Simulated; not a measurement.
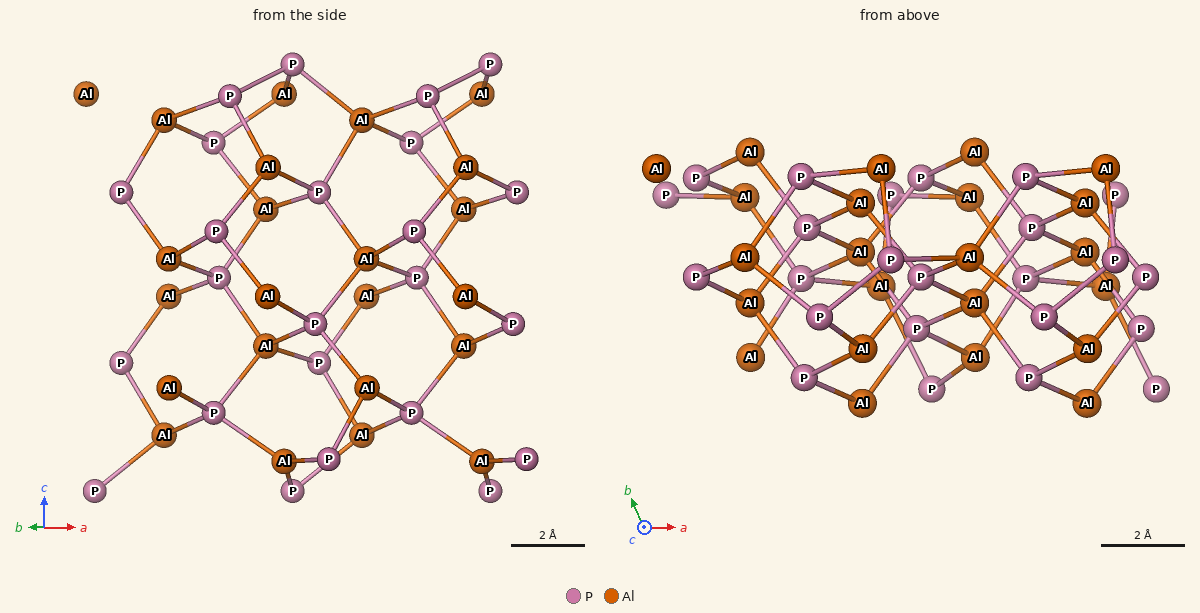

A ball-and-stick picture of a periodic slab, seen from the side and from above. The surface normal points up in side views; the vacuum is left out. 2×1 cells are drawn in the plane, with atoms at the edges repeated.

The cell holds 10 Al, 11 P. The slab was cut from bulk AlP (F-43m).

Which elements lie outermost on each side?

Answer. The top face ends in P, the bottom face in P. The two faces are alike.

How far apart are the outermost atoms along the normal?

Answer. About 12 Å from the lowest to the highest atom.

What is the orientation of the surface?

Answer. (2 1 0).

The structure comes from a structure based on an entry of the Crystallography Open Database, from which, or from its relaxed cell, a slab was cut. The atoms were relaxed in a fixed cell with the program, DFT PBEsol, scalar-relativistic, plane waves, PAW.

The PBEsol relaxation behind this (21 atoms in its input) took 6.7 min of wall time on 2 threads of Intel Xeon 6975P-C (Granite Rapids), with a peak memory of 1.6 GiB. The host was shared, so the time is rough. The program was a development build.
